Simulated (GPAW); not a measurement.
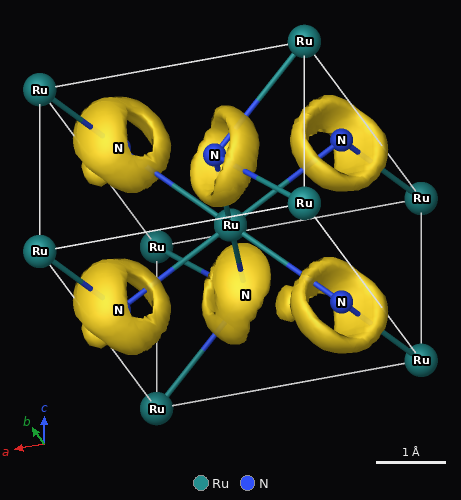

Figure. RuN2. Isosurface of the ELF at 0.8 (yellow), seen at an oblique angle. Only the valence region is drawn (cores and ρ < 0.01 e/Å³ removed). Sticks mark near contacts.

Space group Pnnm; a cell that goes back to a database of computed crystals (as listed there, or changed since), not necessarily the ambient phase; computed pressure about −14 GPa in this cell.

All numbers below come from Kohn-Sham DFT of a periodic cell, PBEsol, PAW data sets made by gpaw-setup for the functional in GPAW 26.7.0.

Q: What do the ELF domains correspond to?

A: The surface consists of two regions between bonded N–N atoms (shared pairs) and four regions wrapped around N (the valence shell of each), counted in one cell of 6 atoms. Regions shared between cells count once. Along the contacts the grid gives the following. N–N (1.34 Å): the ELF peaks at about 0.85 between the atoms, as expected for localised, covalent bonding. Ru–N (2.08 Å): the ELF peaks at about 0.90 in the valence shell of N, 0.6 Å from its nucleus, and is about 0.25 at the midpoint.

The PBEsol single point behind this (6 atoms in its input) needed 6 min of wall time on one thread of Arm Neoverse V2. The host was shared with other jobs.
